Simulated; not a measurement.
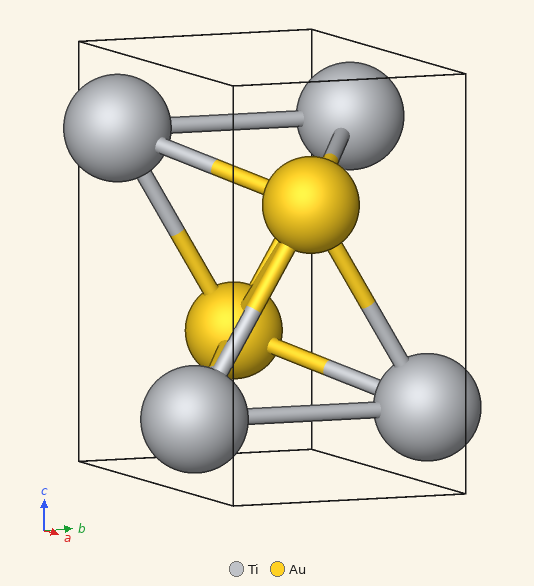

Drawn in the ball-and-stick manner and seen slightly off an axis. The conventional unit cell is outlined; an atom on or near a face, edge or corner is repeated at each equivalent position.

Edges and angles: a = 4.615 Å, b = 2.955 Å, c = 4.948 Å, α = 90.00°, β = 90.00°, γ = 90.00°.

### Which compound is drawn?

TiAu. The cell holds 2 Ti, 2 Au, counting shared atoms by their share.

### What space-group symmetry does the structure have?

Pmma (No. 51), with Ti on 2e and Au on 2f.

### Describe the connectivity.

The bonds build a three-dimensional framework.

Provenance: a structure listed in the Materials Project. Earlier steps of the study may have refined or changed the cell and positions. The program was used for an electronic-structure calculation on it.

Cost: the run behind this (4 atoms in its input) took 74 s on 2 threads of Intel Xeon Platinum 8488C (Sapphire Rapids), with a peak memory of 1 GiB. The host was shared with other jobs. The program was a development build.
